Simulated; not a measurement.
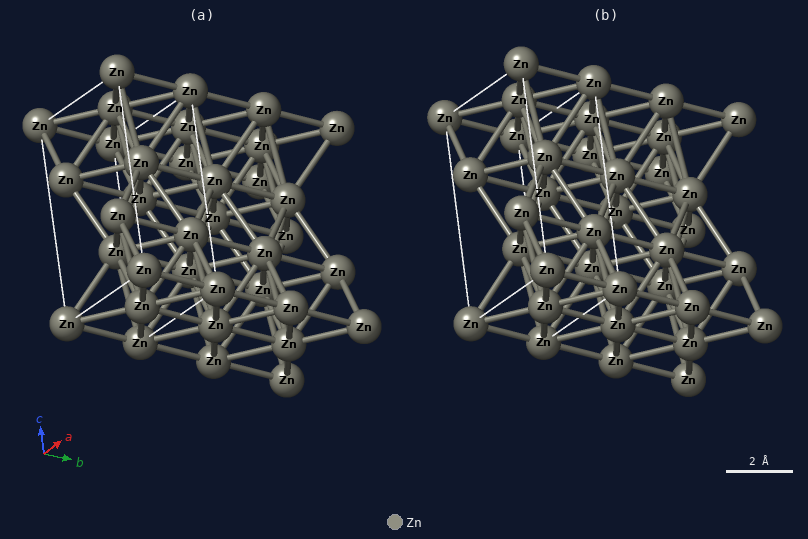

The structure of crystalline Zn (set up in C2/m) before (left) and after (right) a relaxation, at one scale.

Style: ball-and-stick. Shown: the conventional cell (2 times the calculation's cell), repeated 1 × 3 × 1 with one cell outlined, from a free direction. Lengths and directions refer to the drawn axes.

All numbers below come from DFT r2SCAN, scalar-relativistic, plane waves, PAW. Settings: plane-wave cutoff 500 eV; k-point mesh 18 × 18 × 6; occupations gaussian; smearing width 0.1 eV; no spin polarisation; cell and atoms relaxed; force threshold 0.005 eV/Å; at most 80 steps.

Describe what moved and what it gained.

Answer. The run was cut off at its time limit before the program reported convergence, but its last step already meets the force threshold: the largest component is under 0.0001 eV/Å against 0.005 eV/Å. The pressure is within 0.02 GPa of its target. Over 6 accepted moves (8 points after the start) the energy falls by 4.6 meV per atom. The largest force component goes from 0.0069 to under 0.0001 eV/Å. Pressure: −0.23 GPa at the start and −0.02 GPa at the end. The line search rejected the trial step at point 2 of the run, counted from 0. The SCF was repeated once at an unchanged geometry on a basis and grid sized afresh for the cell, which shifted the energy by 0.1 meV per atom at most. The largest moves relative to the cell, 0.004 Å, are those of Zn atoms. The drawn cell changes as follows: a 4.536 → 4.488 Å (−1.1 %), b 2.617 → 2.589 Å (−1.1 %), c 7.472 → 7.703 Å (+3.1 %), β 102.3° → 101.2°; the volume changes by +1.3 %. Some distances before and after: Zn–Zn 2.865 → 2.940 Å, Zn–Zn 2.837 → 2.906 Å, Zn–Zn 2.887 → 2.941 Å, Zn–Zn 2.857 → 2.907 Å. The space group (tolerance 0.01 Å) goes from C2/m (No. 12) to R-3m (No. 166).
